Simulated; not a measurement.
System: FeClO, space group Pmmn, 6 atoms in the cell, a database entry, rescaled, cell charge +1 e.

```cif
data_structure
_symmetry_space_group_name_H-M 'Pmmn:1'
_symmetry_Int_Tables_number 59
_cell_length_a 3.2887
_cell_length_b 3.7371
_cell_length_c 7.6237
_cell_angle_alpha 90.000
_cell_angle_beta 90.000
_cell_angle_gamma 90.000
_cell_volume 93.70
loop_
_atom_site_label
_atom_site_type_symbol
_atom_site_symmetry_multiplicity
_atom_site_Wyckoff_symbol
_atom_site_fract_x
_atom_site_fract_y
_atom_site_fract_z
_atom_site_occupancy
Fe1 Fe 2 b 0.00000 0.50000 0.09700 1
O1 O 2 a 0.50000 0.50000 0.91700 1
Cl1 Cl 2 a 0.50000 0.50000 0.30500 1
```

DFT with PBE, PAW plane waves, Ueff = 5.09 eV on Fe d, spin-polarised, 6×6×3 k mesh.

What does the calculation give for the electronic structure? The path is Γ–X–S–Y–Γ–Z–U–R–T–Z–X.

A metal: bands cross the Fermi level along this path. At X the nearest levels lie 0.36 eV below and 1.48 eV above the Fermi level.

The atoms aren't at rest in this cell (largest force 1.3 eV/Å), so the relaxed material can differ. The cell carries a charge of +1 e on a uniform background.

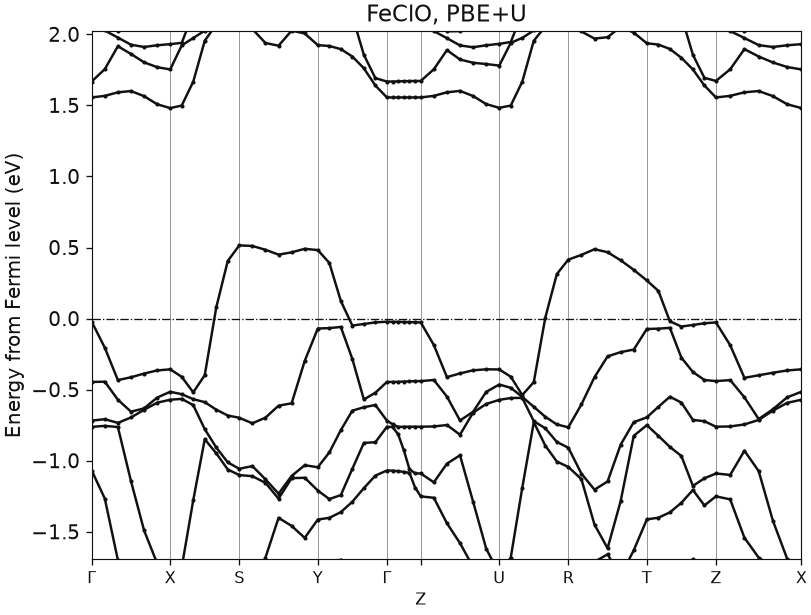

Band structure. Energies are counted from the Fermi level. The path runs straight from each named point to the next. The path has few k points, so lines between them are rough.

Timing: the run behind this (6 atoms in its input) took 78 s of wall time on one thread (processor not recorded). The program was a development build.
